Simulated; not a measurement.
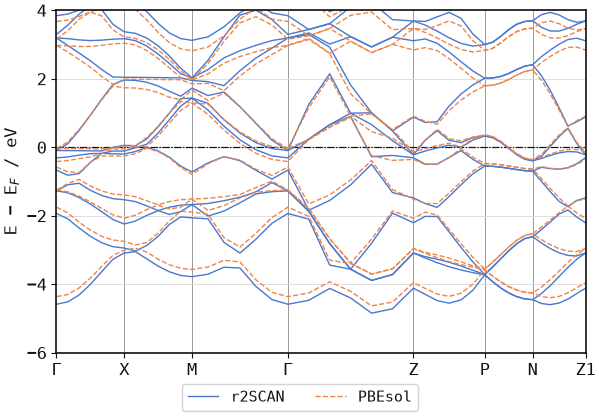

Band structures of Bi, space group I4/mcm, 4 atoms in the primitive cell (a = 8.899 Å, c = 4.131 Å (tetragonal axes)), by two methods on the same cell. Each is counted from its own Fermi level.

Q: How do the methods compare?

A: Both give a metal. Levels within 1 eV of the Fermi level in either run differ by 0.05 eV on average and by 0.20 eV at most (between Γ and Z). Filled levels 1 to 5 eV under it lie 0.14 eV higher on average in PBEsol than in r2SCAN.

Settings. r2SCAN: all-electron LAPW, no spin polarisation, no spin-orbit coupling, 7×7×7 k mesh, Fermi-Dirac smearing of 0.05 eV. PBEsol: all-electron LAPW, no spin polarisation, no spin-orbit coupling, 7×7×7 k mesh, Fermi-Dirac smearing of 0.05 eV.

In reduced coordinates of the cell that was run, X is (0, 0, 0.5), M is (−0.5, 0.5, 0.5), Z is (0.304, 0.304, −0.304), P is (0.25, 0.25, 0.25), N is (0, 0.5, 0) and Z1 is (−0.304, 0.696, 0.304). Spin-orbit coupling is left out, which matters for Bi. This isn't the form of Bi at room conditions, which is rhombohedral.

Wall times with 4 atoms in the input: PBEsol band structure, 43 s; r2SCAN band structure, 48 s. They ran on 2 threads of Arm Neoverse V2. Each time covers all that its run computed. The hosts were shared with other jobs. The program was a development build.
